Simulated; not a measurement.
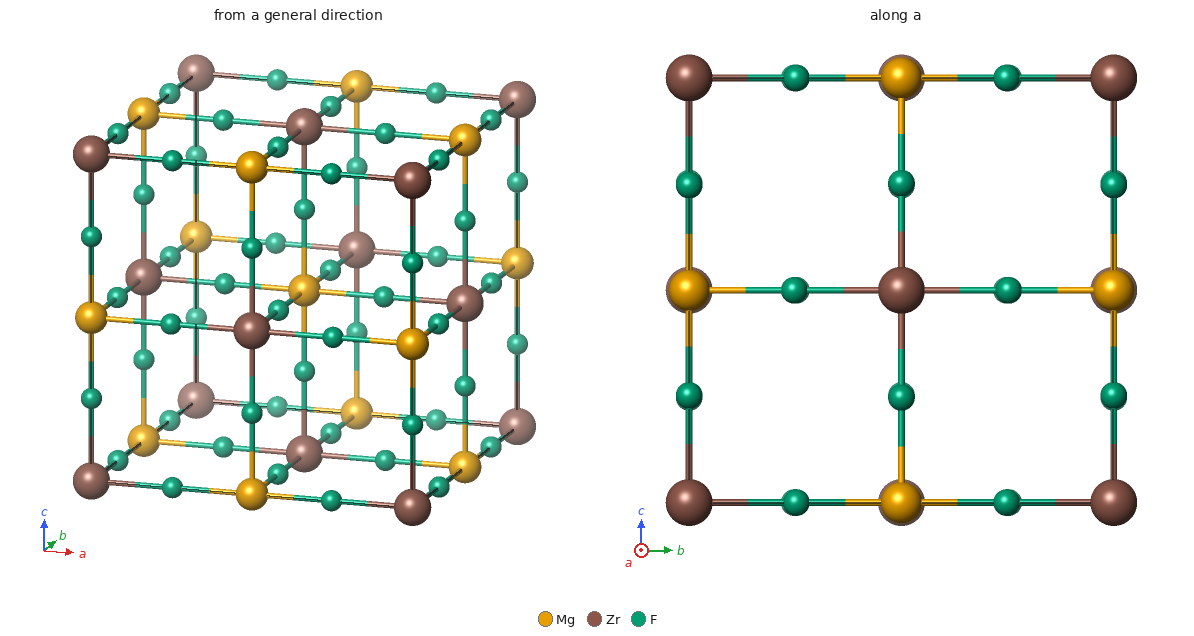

Ball-and-stick drawing of the structure, looking from a general direction and along the a axis. The parallelepiped is the conventional unit cell.

Unit-cell dimensions: a = 7.98 Å, b = 7.98 Å, c = 7.98 Å, α = 90.00°, β = 90.00°, γ = 90.00°.

The bonds drawn are F–Mg up to 2.49 Å, F–Zr up to 2.54 Å (cut-off distances).

The composition is MgZrF₆.

### Give the crystal system and centring.

Face-centred cubic.

### What are the neighbours of Mg?

Six F in an octahedral arrangement at about 2.0 Å.

### Is the bonded network molecular, chain-like, layered or three-dimensional?

The bonds build a three-dimensional framework.

Origin of the cell: a structure listed in the Materials Project. Earlier steps of the study may have refined or changed the cell and positions. A calculation with the program used it as input.

Time and hardware: the PBE single point behind this (16 atoms in its input) took 2.5 s on 4 threads of Arm Neoverse N1, with a peak memory of 0.55 GiB. The host was shared with other jobs. The program was a development build.
